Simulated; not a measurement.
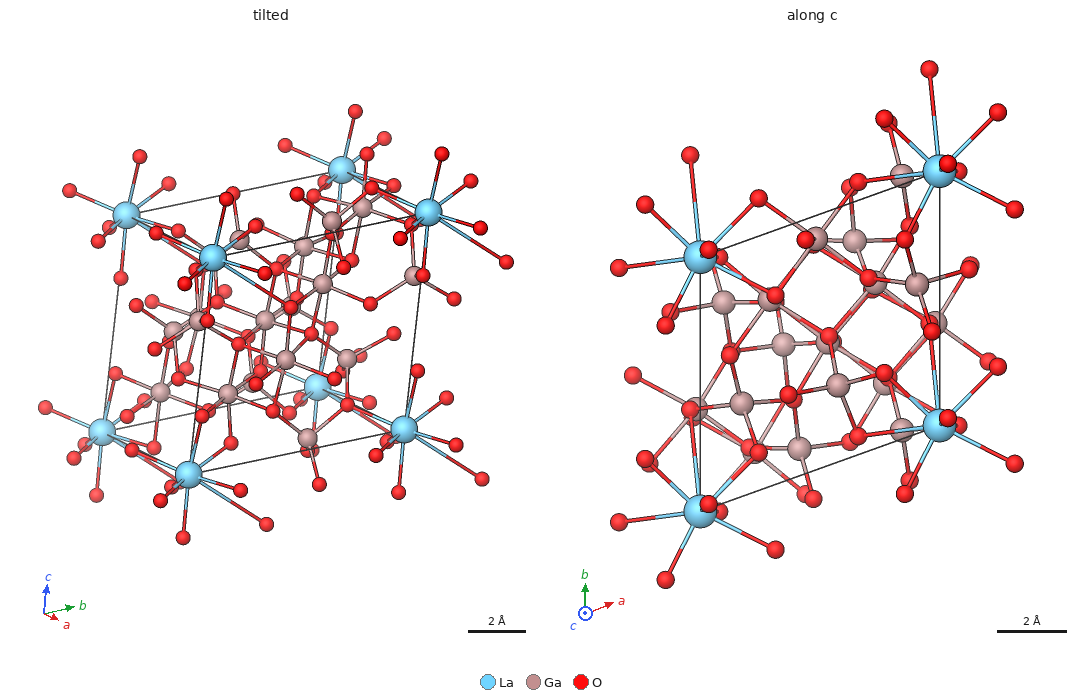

We look at a ball-and-stick model of the crystal slightly off an axis and along the c axis. The lines enclose the simulation cell; boundary atoms appear with their images. Some neighbours outside the box are added. Cell: a = 7.639 Å, b = 7.757 Å, c = 8.519 Å, α = 72.52°, β = 75.43°, γ = 67.19°.

- The formula is LaGa15O24.
- No point symmetry survives, so the space group is P1.
- Content of the cell: 1 La, 15 Ga, 24 O (Z = 1).

The cell started as a structure listed in the Materials Project, repeated into a supercell with a point defect put in. The atoms were relaxed in a fixed cell with the program, DFT PBE, scalar-relativistic, plane waves, PAW.

Time and hardware: the PBE relaxation behind this (40 atoms in its input) took 80 s of wall time on 8 threads of Arm Neoverse V2, with a peak memory of 2.1 GiB. The host was shared, and the program was a development build.
